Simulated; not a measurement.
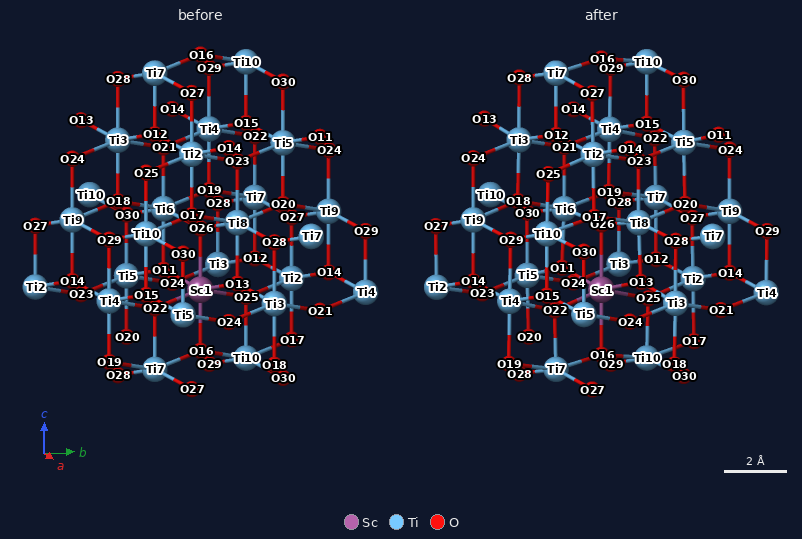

The structure of a defect cell of composition ScTi9O20 before (left) and after (right) a relaxation, at one scale.

The picture is a ball-and-stick view of the atoms within 5.8 Å of the atom that moves most (axes of the conventional cell (2 times the calculation's cell)), seen slightly off an axis. Lengths and directions refer to the drawn axes.

All numbers below come from an electronic-structure code, DFT PBE, scalar-relativistic, plane waves, PAW.

Input
```yaml
crystal:
  lattice:
    - [-1.8995999942, -5.6987999826, 4.8488731938]
    - [-5.6987999826, 1.8995999942, -4.8488731938]
    - [5.6987999826, -1.8995999942, -4.8488731938]
  atoms:
    - { symbol: Sc, position: [0.4, 0.8, 0.6], spin: 0.143 }
    - { symbol: Ti, position: [0.0, 0.0, 0.0] }
    - { symbol: Ti, position: [0.2, 0.4, 0.8] }
    - { symbol: Ti, position: [0.8, 0.6, 0.2] }
    - { symbol: Ti, position: [0.6, 0.2, 0.4] }
    - { symbol: Ti, position: [0.5, 0.25, 0.75] }
    - { symbol: Ti, position: [0.1, 0.45, 0.15] }
    - { symbol: Ti, position: [0.3, 0.85, 0.95] }
    - { symbol: Ti, position: [0.9, 0.05, 0.35] }
    - { symbol: Ti, position: [0.7, 0.65, 0.55] }
    - { symbol: O, position: [0.5, 0.0435185418, 0.5435185418], spin: 0.143 }
    - { symbol: O, position: [0.1, 0.2435185418, 0.9435185418] }
    - { symbol: O, position: [0.3, 0.6435185418, 0.7435185418], spin: 0.143 }
    - { symbol: O, position: [0.9, 0.8435185418, 0.1435185418] }
    - { symbol: O, position: [0.7, 0.4435185418, 0.3435185418] }
    - { symbol: O, position: [0.4, 0.5935185418, 0.3935185418], spin: 0.143 }
    - { symbol: O, position: [1.0, 0.7935185418, 0.7935185418] }
    - { symbol: O, position: [0.2, 0.1935185418, 0.5935185418] }
    - { symbol: O, position: [0.8, 0.3935185418, 0.9935185418] }
    - { symbol: O, position: [0.6, 0.9935185418, 0.1935185418] }
    - { symbol: O, position: [0.5, 0.4564814582, 0.9564814582] }
    - { symbol: O, position: [0.1, 0.6564814582, 0.3564814582], spin: 0.143 }
    - { symbol: O, position: [0.3, 0.0564814582, 0.1564814582] }
    - { symbol: O, position: [0.9, 0.2564814582, 0.5564814582] }
    - { symbol: O, position: [0.7, 0.8564814582, 0.7564814582], spin: 0.143 }
    - { symbol: O, position: [0.4, 0.0064814582, 0.8064814582], spin: 0.143 }
    - { symbol: O, position: [1.0, 0.2064814582, 0.2064814582] }
    - { symbol: O, position: [0.2, 0.6064814582, 0.0064814582] }
    - { symbol: O, position: [0.8, 0.8064814582, 0.4064814582] }
    - { symbol: O, position: [0.6, 0.4064814582, 0.6064814582] }
  host:
    lattice:
      - [-1.8995999942, 1.8995999942, 4.8488731938]
      - [1.8995999942, -1.8995999942, 4.8488731938]
      - [1.8995999942, 1.8995999942, -4.8488731938]
    atoms:
      - { symbol: Ti, position: [0.0, 0.0, 0.0] }
      - { symbol: Ti, position: [0.75, 0.25, 0.5] }
      - { symbol: O, position: [0.9564814582, 0.4564814582, 0.5] }
      - { symbol: O, position: [0.2064814582, 0.2064814582, 0.0] }
      - { symbol: O, position: [0.5435185418, 0.0435185418, 0.5] }
      - { symbol: O, position: [0.7935185418, 0.7935185418, 0.0] }
basis:
  ecutwfc: 420
  xc_grid: 2
kpoints:
  mp_grid: { grid: [2, 2, 2], shift: [0.5, 0.5, 0.5] }
hamiltonian:
  xc: pbe
scf:
  occupations: { method: gaussian, width: 0.02 }
  lower_state_search: "off"
output:
  forces: true
  stress: false
  eigenvalues: true
  populations: true
  charged_corrections:
    defect_position: [0.4, 0.8, 0.6]
    epsilon: [[79.0574, 0.0, 0.0], [0.0, 79.0574, 0.0], [0.0, 0.0, 32.9094]]
magnetization:
  spin_polarized: true
relax:
  adjacent_minimum: "off"
  f_tol: 0.03
  max_steps: 40
```

Run as
```bash
dft run input.yaml --threads 8 --pin off --max-ram 16384MiB --backend cpu --events-out ev --progress --plain --runs-dir out
```

> What changed between the two?

The largest moves, 0.13 Å, are those of O16 and O26. O26 goes along +c. Largest moves by element: O 0.13 Å, Ti 0.02 Å. Sc stays in place. The lattice vectors keep their values. Near-neighbour distances that change, for instance: Sc1–O16 2.002 → 2.135 Å, Sc1–O11 1.946 → 2.037 Å, Ti10–O25 2.002 → 1.941 Å, Ti2–O25 1.946 → 1.895 Å. Bond angles that change, for instance: Ti6–O26–Ti8 154.9° → 162.8°, O16–Ti10–O25 77.5° → 83.7°, O16–Ti10–O17 154.9° → 160.7°. After 6 geometry steps the energy has fallen by 0.796 eV per cell of the calculation. Largest force component: 2.7 eV/Å at the start, 0.01 eV/Å at the end.

Limits of the set-up: the k-point mesh may be coarse for a cell with partly filled bands; the periodic images lie only 7.7 Å apart, so the values are limited by the cell's size.

The PBE relaxation behind this (30 atoms in its input) took 73 s of wall time on 8 threads of Arm Neoverse V2, with a peak memory of 1.8 GiB. The machine was shared with other jobs. The program was a development build.
